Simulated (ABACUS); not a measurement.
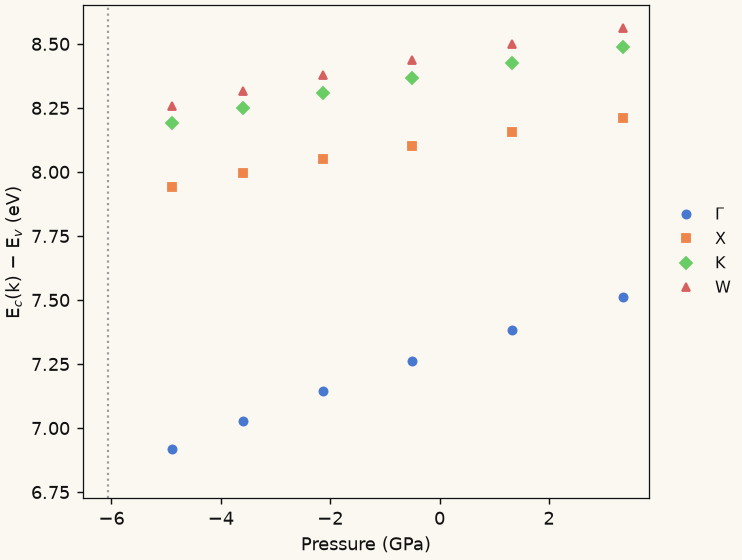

Lowest conduction level at each named k point, counted from the valence-band top at X. One run is left out (dotted line).

System: fluorite-type CaF₂, space group Fm-3m, 3 atoms in the primitive cell. The cell is scaled uniformly. Computed with ABACUS 3.10.1: PBEsol, PseudoDojo NC SR 0.4.1 PBEsol standard, no spin polarisation, no spin-orbit coupling, 8×8×8 k mesh, 1143 eV cutoff.

```csv
pressure,Γ (eV),X (eV),K (eV),W (eV),volume (Å³/atom)
−4.9 GPa,6.92,7.94,8.19,8.26,14.12
−3.6 GPa,7.03,8.00,8.25,8.32,13.85
−2.1 GPa,7.14,8.05,8.31,8.38,13.58
−0.5 GPa,7.26,8.10,8.37,8.44,13.31
1.3 GPa,7.38,8.16,8.43,8.50,13.04
3.4 GPa,7.51,8.21,8.49,8.56,12.76
```

Question: Fill in the row for −6.1 GPa.

Answer: Fits through the other points give 6.82 eV at Γ (a parabola), 7.91 eV at X (a straight line), 8.16 eV at K (a straight line) and 8.22 eV at W (a straight line). The run itself gives 6.81, 7.89, 8.13 and 8.20 eV, within 0.03 eV of the estimates.

Question: What are the pressure coefficients?

Answer: Straight lines through the points have slopes of +74 at Γ, +34 at X, +37 at K and +39 at W (meV per GPa).

LDA, GGA and most meta-GGA functionals understate gaps.

Wall times with 3 atoms in the input: PBEsol single point, 6.2 s on 4 MPI ranks of Intel Xeon 6975P-C (Granite Rapids); PBEsol equation of state (6 runs), 13 to 14 s each on 4 MPI ranks of Intel Xeon Platinum 8259CL (Skylake/Cascade Lake). The times give a sense of scale, and aren't a controlled comparison. The hosts were shared with other jobs, which can slow a run.
